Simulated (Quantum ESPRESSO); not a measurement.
**Projected density-of-states run of Pt (part 4 of 4)**

The same run, continued: Pt (Fm-3m, 1 atom in the cell); Kohn-Sham DFT of a periodic cell, PBE with D3, spin-orbit coupling, PseudoDojo 0.4 FR PBEsol stringent (Quantum ESPRESSO 7.5); cutoff 1142.88 eV, 5×5×5 k-mesh, fermi-dirac of 0.1 eV, non-collinear spins. The structure derives from an entry of the Crystallography Open Database.

Geometry of the input (Å; fractional positions):
```
0.0000  1.9609  1.9609
1.9609  0.0000  1.9609
1.9609  1.9609  0.0000
Pt 0.0000  0.0000  0.0000
```

**File projwfc.out, continued**
```
     state #   1: atom   1 (Pt ), wfc  1 (l=0 j=0.5 m_j=-0.5)
     state #   2: atom   1 (Pt ), wfc  1 (l=0 j=0.5 m_j= 0.5)
     state #   3: atom   1 (Pt ), wfc  2 (l=1 j=1.5 m_j=-1.5)
     state #   4: atom   1 (Pt ), wfc  2 (l=1 j=1.5 m_j=-0.5)
     state #   5: atom   1 (Pt ), wfc  2 (l=1 j=1.5 m_j= 0.5)
     state #   6: atom   1 (Pt ), wfc  2 (l=1 j=1.5 m_j= 1.5)
     state #   7: atom   1 (Pt ), wfc  3 (l=1 j=0.5 m_j=-0.5)
     state #   8: atom   1 (Pt ), wfc  3 (l=1 j=0.5 m_j= 0.5)
     state #   9: atom   1 (Pt ), wfc  4 (l=2 j=2.5 m_j=-2.5)
     state #  10: atom   1 (Pt ), wfc  4 (l=2 j=2.5 m_j=-1.5)
     state #  11: atom   1 (Pt ), wfc  4 (l=2 j=2.5 m_j=-0.5)
     state #  12: atom   1 (Pt ), wfc  4 (l=2 j=2.5 m_j= 0.5)
     state #  13: atom   1 (Pt ), wfc  4 (l=2 j=2.5 m_j= 1.5)
     state #  14: atom   1 (Pt ), wfc  4 (l=2 j=2.5 m_j= 2.5)
     state #  15: atom   1 (Pt ), wfc  5 (l=2 j=1.5 m_j=-1.5)
     state #  16: atom   1 (Pt ), wfc  5 (l=2 j=1.5 m_j=-0.5)
     state #  17: atom   1 (Pt ), wfc  5 (l=2 j=1.5 m_j= 0.5)
     state #  18: atom   1 (Pt ), wfc  5 (l=2 j=1.5 m_j= 1.5)
     state #  19: atom   1 (Pt ), wfc  6 (l=0 j=0.5 m_j=-0.5)
     state #  20: atom   1 (Pt ), wfc  6 (l=0 j=0.5 m_j= 0.5)

[... projections at each k point ...]
Lowdin Charges:

     Atom #   1: total charge =  17.8390, s =  2.9653,
     Atom #   1: total charge =  17.8390, p =  5.9980,
     Atom #   1: total charge =  17.8390, d =  8.8757,
     Spilling Parameter:   0.0089

=------------------------------------------------------------------------------=
   JOB DONE.
=------------------------------------------------------------------------------=
```

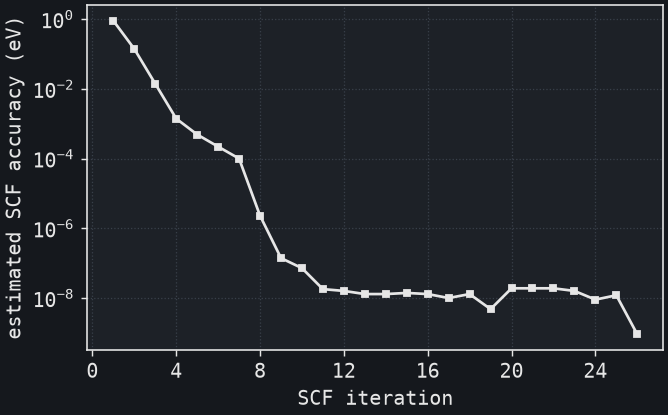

Convergence of the self-consistent field: estimated SCF accuracy against the iteration. The field takes 26 iterations in all.

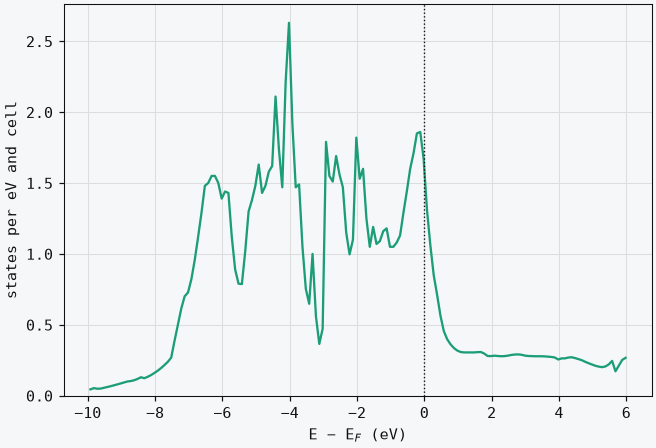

Density of states from the levels on the mesh of the run, whose fine structure reflects that mesh, with energies from the Fermi level of the run. At the top of the window the curve may fall because the computed bands end.

**Key numbers**

```csv
quantity,value
outcome,converged
space group (tolerance 0.01 Å),Fm-3m (225)
electrons treated,18
free energy,−3563.7304 eV
Fermi energy,23.620 eV
gap on the k-point mesh,none (metallic)
net moment of the cell,0.00 μB
integrated absolute moment,0.00 μB
pressure,7.24 GPa
largest force (length of the vector),under 0.001 eV/Å
wall time,7.1 min
peak memory,0.42 GiB
```

**Remarks**

Further notes kept with the run: potentials made for another functional. Points of doubt noted for this run: coarse mesh; potentials made for another functional. The k-point mesh is coarse for a cell of this size, so the results may not be converged.

Hardware: one thread of AMD EPYC 7B13 (Zen 3). The host was shared with other jobs.
